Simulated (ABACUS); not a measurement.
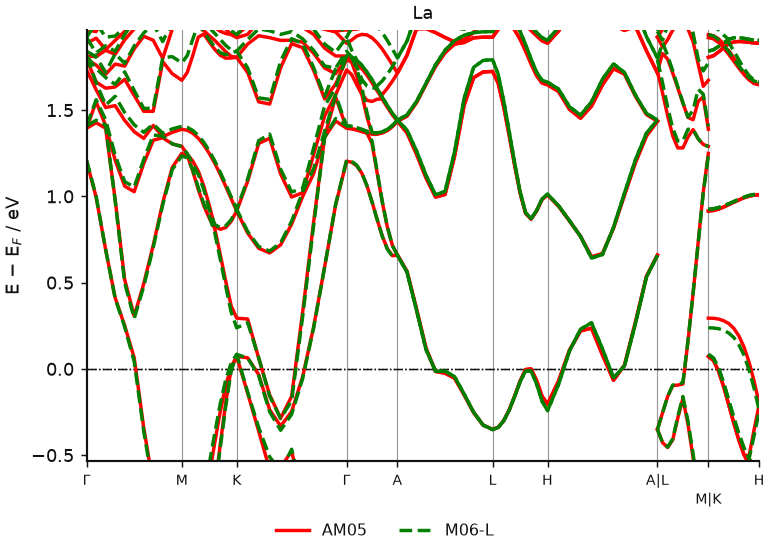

Band structures of hcp La, space group P6_3/mmc, 2 atoms in the cell (a = 3.750 Å, c = 6.070 Å (hexagonal axes)), by two methods on the same cell. Each is counted from its own Fermi level.

**How do the methods compare?**

Both give a metal. Levels within 1 eV of the Fermi level differ by 0.02 eV on average and by 0.12 eV at most (between K and Γ).

Settings. AM05: GBRV ultrasoft 1.5 PBEsol, no spin polarisation, no spin-orbit coupling, 544 eV cutoff, Fermi-Dirac smearing of 0.05 eV (ABACUS 3.10.1). M06-L: SG15 ONCV 1.2 PBE, no spin polarisation, no spin-orbit coupling, 1742 eV cutoff, Fermi-Dirac smearing of 0.05 eV (ABACUS 3.10.1).

The density is read from an earlier self-consistent run, whose mesh may be coarse. The potentials were made for another functional. Spin-orbit coupling is left out, which matters for La. This isn't the form of La at room conditions, which is double hcp.

Timing: of two timed runs behind this (inputs of 2 atoms), the shorter took 23 s of wall time and the longer 11 min, on 4 MPI ranks of Intel Xeon Platinum 8259CL (Skylake/Cascade Lake) or Intel Xeon Platinum 8488C (Sapphire Rapids). The hosts were shared with other jobs.
